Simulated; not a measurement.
# Geometry relaxation, with input and output: LiSi₃₂ (part 3 of 3)

Continued. System: LiSi₃₂ (defect cell, 33 atoms in the cell). Method: DFT PBE, scalar-relativistic, plane waves, PAW, spin-polarised; cutoff 420 eV, 2×2×2 k-mesh, Gaussian smearing of 0.02 eV, collinear spins. The structure derives from a Materials Project entry. It belongs to a series of runs on one base structure; here: Li interstitial, charge +0, atoms relaxed.

Trajectory as extended XYZ, continued
```
33
Lattice="-5.4701 5.4701 -5.4701 5.4701 5.4701 5.4701 5.4701 -5.4701 -5.4701" Properties=species:S:1:pos:R:3:forces:R:3 step=2 energy=-20550.35598
Si    4.0979   -1.3716   -4.0966    0.0017  -0.0062   0.0038
Si    6.7916   -1.3220   -1.3225   -0.1226   0.1239   0.1249
Si    1.3716    1.3726   -4.0971    0.0062   0.0051  -0.0012
Si    4.0976    4.0987   -4.0974   -0.0049  -0.0059  -0.0005
Si    4.0971    1.3734   -1.3710   -0.0043   0.0036   0.0031
Si    1.3732   -1.3705   -6.8424    0.0034   0.0006  -0.0046
Si    6.8420    1.3728    1.3732   -0.0027   0.0052   0.0045
Si   -1.3727    4.0986   -4.0966   -0.0050   0.0029   0.0037
Si    1.3732    4.0973   -1.3703    0.0035  -0.0041   0.0015
Si   -1.3719    1.3734   -6.8415    0.0010   0.0036  -0.0059
Si    1.3244    1.3231    1.3226   -0.0156  -0.0137  -0.0124
Si    4.1474    4.1461    1.3217    0.0289   0.0307  -0.0261
Si    1.3706   -1.3728   -1.3723    0.0002  -0.0039  -0.0045
Si   -1.3219    6.7915   -1.3237    0.0482  -0.0467   0.0511
Si    1.3716    6.8428    1.3731    0.0063  -0.0017   0.0046
Si   -1.3729    1.3721   -1.3713   -0.0041  -0.0003  -0.0057
Si    2.7346    0.0005   -2.7338   -0.0016  -0.0008   0.0013
Si    5.4355    0.0348    0.0351    0.0120  -0.0128  -0.0137
Si   -0.0003    2.7357   -2.7339    0.0003   0.0000   0.0022
Si    2.7347    5.4707   -2.7339    0.0005  -0.0009   0.0019
Si    2.7350    2.7348    0.0040    0.0000   0.0019  -0.1387
Si    0.0341    0.0348   -5.5038   -0.0097  -0.0122   0.0084
Si    5.4675    2.7352    2.7347    0.1442   0.0009   0.0028
Si   -2.7353    5.4734   -2.7355    0.0005  -0.1416   0.0033
Si    0.0343    5.4360    0.0353   -0.0100   0.0093  -0.0134
Si   -2.7354    2.7358   -5.4693   -0.0012   0.0007  -0.0014
Si    5.4709   -2.7362   -2.7363   -0.1518   0.0030   0.0039
Si    2.7360    5.4702    2.7340   -0.0015   0.1556   0.0034
Si   -0.0343   -0.0336   -0.0334    0.0111   0.0088   0.0081
Si    2.7358    2.7342   -5.4690   -0.0010   0.0020   0.1607
Si    5.4699    2.7358   -2.7339    0.0002   0.0020   0.0009
Si    2.7347   -2.7344   -5.4692    0.0001   0.0013  -0.0014
Li    2.7195    2.7647    2.7809    0.0678  -0.1105  -0.1643
33
Lattice="-5.4701 5.4701 -5.4701 5.4701 5.4701 5.4701 5.4701 -5.4701 -5.4701" Properties=species:S:1:pos:R:3:forces:R:3 step=3 energy=-20550.36768
Si    4.0943   -1.3694   -4.0977    0.0032  -0.0064   0.0010
Si    6.7863   -1.3166   -1.3171    0.0057   0.0006   0.0074
Si    1.3697    1.3714   -4.0933    0.0063   0.0030  -0.0019
Si    4.0992    4.1009   -4.0936   -0.0024  -0.0057  -0.0014
Si    4.0984    1.3723   -1.3740   -0.0025   0.0016   0.0062
Si    1.3710   -1.3740   -6.8398   -0.0003   0.0038  -0.0019
Si    6.8453    1.3718    1.3724   -0.0051   0.0042   0.0031
Si   -1.3714    4.0954   -4.0974   -0.0040   0.0056   0.0018
Si    1.3711    4.0996   -1.3735    0.0001  -0.0010   0.0048
Si   -1.3756    1.3718   -6.8389    0.0027   0.0004  -0.0058
Si    1.3225    1.3216    1.3213   -0.0118   0.0028   0.0086
Si    4.1496    4.1486    1.3200   -0.0036   0.0115   0.0150
Si    1.3743   -1.3702   -1.3696   -0.0028  -0.0004  -0.0016
Si   -1.3190    6.7888   -1.3205   -0.0094   0.0150   0.0125
Si    1.3698    6.8465    1.3722    0.0066  -0.0028   0.0022
Si   -1.3712    1.3759   -1.3687   -0.0011  -0.0018  -0.0055
Si    2.7343    0.0010   -2.7333   -0.0020  -0.0006  -0.0008
Si    5.4333    0.0372    0.0376   -0.0007   0.0004   0.0000
Si   -0.0005    2.7360   -2.7332    0.0005  -0.0020   0.0011
Si    2.7347    5.4711   -2.7332    0.0019  -0.0007   0.0005
Si    2.7347    2.7356   -0.0094    0.0015   0.0017  -0.0159
Si    0.0344    0.0354   -5.5036   -0.0019  -0.0028   0.0014
Si    5.4813    2.7357    2.7359    0.0085  -0.0016   0.0022
Si   -2.7355    5.4597   -2.7342    0.0034  -0.0120   0.0037
Si    0.0350    5.4355    0.0364   -0.0011   0.0009  -0.0024
Si   -2.7357    2.7361   -5.4686   -0.0013  -0.0007  -0.0010
Si    5.4572   -2.7351   -2.7347   -0.0034   0.0091   0.0093
Si    2.7354    5.4837    2.7354   -0.0073   0.0003   0.0077
Si   -0.0344   -0.0334   -0.0329    0.0031   0.0023   0.0020
Si    2.7352    2.7352   -5.4558   -0.0055   0.0057  -0.0028
Si    5.4696    2.7363   -2.7334    0.0003   0.0019  -0.0014
Si    2.7346   -2.7339   -5.4686    0.0012   0.0006  -0.0010
Li    2.7279    2.7475    2.7538    0.0214  -0.0325  -0.0471
33
Lattice="-5.4701 5.4701 -5.4701 5.4701 5.4701 5.4701 5.4701 -5.4701 -5.4701" Properties=species:S:1:pos:R:3:forces:R:3 step=4 energy=-20550.36848
Si    4.0945   -1.3697   -4.0972    0.0002   0.0000   0.0003
Si    6.7891   -1.3184   -1.3177    0.0003  -0.0002   0.0000
Si    1.3704    1.3722   -4.0931    0.0000   0.0002  -0.0002
Si    4.0986    4.1004   -4.0932   -0.0002  -0.0001  -0.0001
Si    4.0985    1.3722   -1.3731   -0.0001   0.0002   0.0003
Si    1.3703   -1.3737   -6.8390    0.0002   0.0000  -0.0001
Si    6.8446    1.3722    1.3729   -0.0004   0.0001   0.0002
Si   -1.3716    4.0963   -4.0972   -0.0001   0.0003   0.0002
Si    1.3703    4.1004   -1.3730    0.0002  -0.0001   0.0001
Si   -1.3756    1.3721   -6.8391    0.0001   0.0003   0.0000
Si    1.3194    1.3212    1.3218   -0.0006  -0.0002   0.0000
Si    4.1496    4.1514    1.3218    0.0001   0.0006   0.0002
Si    1.3743   -1.3696   -1.3689    0.0001  -0.0002  -0.0001
Si   -1.3204    6.7911   -1.3179   -0.0001   0.0002   0.0006
Si    1.3704    6.8464    1.3729    0.0000  -0.0002   0.0002
Si   -1.3715    1.3762   -1.3690   -0.0002   0.0000   0.0000
Si    2.7344    0.0012   -2.7331    0.0000   0.0001   0.0000
Si    5.4344    0.0363    0.0371    0.0002  -0.0002  -0.0003
Si   -0.0006    2.7363   -2.7331    0.0000   0.0001   0.0000
Si    2.7345    5.4713   -2.7331   -0.0001   0.0001   0.0000
Si    2.7345    2.7363   -0.0103    0.0000   0.0001   0.0000
Si    0.0343    0.0362   -5.5030    0.0000  -0.0002  -0.0001
Si    5.4817    2.7363    2.7370    0.0001   0.0001   0.0001
Si   -2.7356    5.4591   -2.7331    0.0000  -0.0001   0.0001
Si    0.0343    5.4364    0.0370    0.0000   0.0000  -0.0003
Si   -2.7357    2.7363   -5.4682    0.0000   0.0000   0.0002
Si    5.4572   -2.7338   -2.7331    0.0000   0.0000   0.0001
Si    2.7344    5.4836    2.7370    0.0000   0.0001   0.0001
Si   -0.0355   -0.0336   -0.0328    0.0001  -0.0001  -0.0002
Si    2.7344    2.7363   -5.4559    0.0000   0.0001   0.0001
Si    5.4695    2.7363   -2.7331    0.0000   0.0000   0.0001
Si    2.7345   -2.7338   -5.4682   -0.0001   0.0000   0.0002
Li    2.7342    2.7367    2.7377    0.0006  -0.0010  -0.0015
```

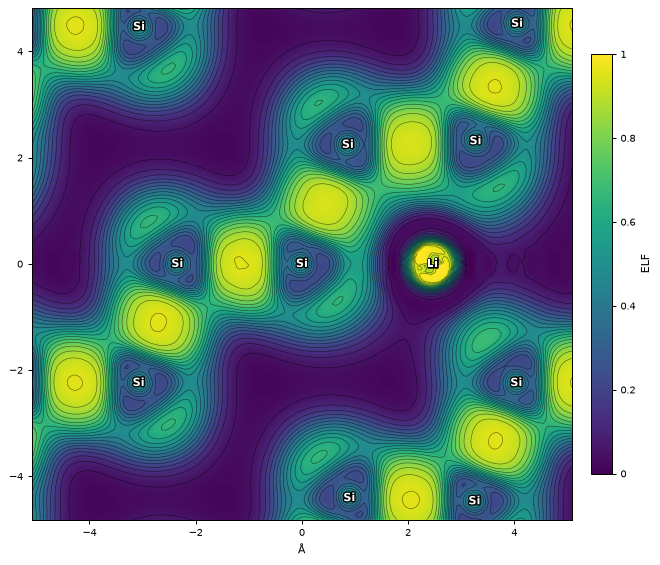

Figure 1. Electron localisation function on the (11̄0) plane of the calculation cell. Atoms in the plane: Si and Li. Li–Si (2.45 Å): the ELF is about 0.50 at the midpoint; no shared pair; the contact is polar. Si–Si (2.40 Å): the ELF peaks at about 0.95 between the atoms, which marks localised, shared-pair bonding. Li–Si (2.75 Å): the ELF is about 0.55 at the midpoint (no shared pair; the contact is polar). The strong features right at Li lie inside the PAW spheres (semicore, d or f shells) and say nothing about bonding. In a PAW calculation such maps are meaningful between the atoms, not at the nuclei.

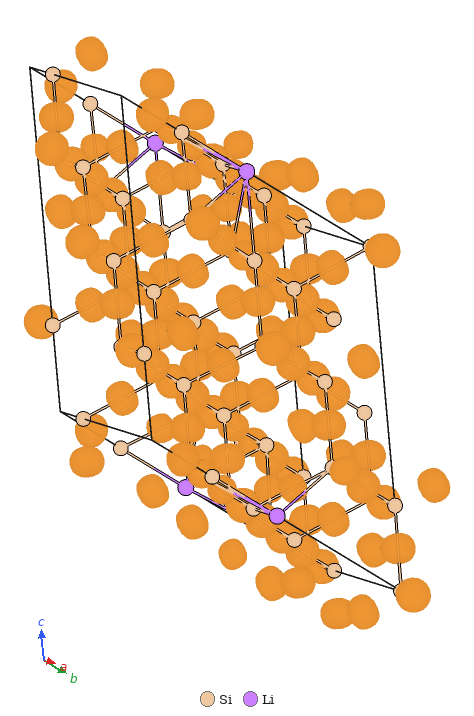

Figure 2. Isosurface of the electron localisation function at 0.9 (orange), seen at an oblique angle. Only the valence region is drawn (cores and ρ < 0.01 e/Å³ removed). Sticks mark near contacts. The outline is the calculation cell. Values along some short contacts: Si–Si (2.35 Å): the ELF peaks at about 0.95 between the atoms (localised, shared-pair bonding). Li–Si (2.45 Å): the ELF is about 0.50 at the midpoint; a polar contact without a shared pair, in a metal.

The run was set up as follows.

The input
```yaml
crystal:
  lattice:
    - [-5.4700936587, 5.4700936587, -5.4700936587]
    - [5.4700936587, 5.4700936587, 5.4700936587]
    - [5.4700936587, -5.4700936587, -5.4700936587]
  atoms:
    - { symbol: Si, position: [0.25, 0.25, 0.75] }
    - { symbol: Si, position: [0.0, 0.5, 0.75] }
    - { symbol: Si, position: [0.5, 0.25, 0.5] }
    - { symbol: Si, position: [0.75, 0.75, 0.75] }
    - { symbol: Si, position: [0.25, 0.5, 0.5] }
    - { symbol: Si, position: [0.5, 0.0, 0.75] }
    - { symbol: Si, position: [0.0, 0.75, 0.5] }
    - { symbol: Si, position: [0.75, 0.25, 0.25] }
    - { symbol: Si, position: [0.5, 0.5, 0.25] }
    - { symbol: Si, position: [0.75, 0.0, 0.5] }
    - { symbol: Si, position: [0.0, 0.25, 0.0] }
    - { symbol: Si, position: [0.25, 0.75, 0.25] }
    - { symbol: Si, position: [0.0, 0.0, 0.25] }
    - { symbol: Si, position: [0.75, 0.5, 0.0] }
    - { symbol: Si, position: [0.5, 0.75, 0.0] }
    - { symbol: Si, position: [0.25, 0.0, 0.0] }
    - { symbol: Si, position: [0.25, 0.25, 0.5] }
    - { symbol: Si, position: [0.0, 0.5, 0.5] }
    - { symbol: Si, position: [0.5, 0.25, 0.25] }
    - { symbol: Si, position: [0.75, 0.75, 0.5] }
    - { symbol: Si, position: [0.25, 0.5, 0.25] }
    - { symbol: Si, position: [0.5, 0.0, 0.5] }
    - { symbol: Si, position: [0.0, 0.75, 0.25] }
    - { symbol: Si, position: [0.75, 0.25, 0.0] }
    - { symbol: Si, position: [0.5, 0.5, 0.0] }
    - { symbol: Si, position: [0.75, 0.0, 0.25] }
    - { symbol: Si, position: [0.0, 0.25, 0.75] }
    - { symbol: Si, position: [0.25, 0.75, 0.0] }
    - { symbol: Si, position: [0.0, 0.0, 0.0] }
    - { symbol: Si, position: [0.75, 0.5, 0.75] }
    - { symbol: Si, position: [0.5, 0.75, 0.75] }
    - { symbol: Si, position: [0.25, 0.0, 0.75] }
    - { symbol: Li, position: [-0.0021871855, 0.5019849455, -0.0078715251], spin: 1.0 }
basis:
  ecutwfc: 420
  xc_grid: 2
kpoints:
  mp_grid: { grid: [2, 2, 2], shift: [0.5, 0.5, 0.5] }
hamiltonian:
  xc: pbe
scf:
  occupations: { method: gaussian, width: 0.02 }
output:
  forces: true
  stress: false
  eigenvalues: true
  populations: true
  write_density: true
  write_potential: true
  elf: true
  volumetric_format: npy
magnetization:
  spin_polarized: true
relax:
  adjacent_minimum: "off"
  f_tol: 0.02
  max_steps: 60
```

Run as:
```bash
dft run input.yaml --threads 4 --pin off --max-ram 8192MiB --backend cpu --events-out ev --progress --plain --runs-dir out
```

Key numbers

| quantity | value |
| --- | --- |
| outcome | converged |
| electrons treated | 131 |
| free energy | −20550.3685 eV |
| Fermi energy | 6.724 eV |
| gap on the k-point mesh | none (metallic) |
| net moment of the cell | 0.37 μB |
| integrated absolute moment | 0.38 μB |
| final volume | 654.70 Å³ |
| largest force (length of the vector) at the end | 0.002 eV/Å |
| hardware | 4 threads of Arm Neoverse V1, 24 GiB of memory available, shared host |
| wall time | 1.9 min (CPU time 7.2 min) |
| peak memory | 1.6 GiB |
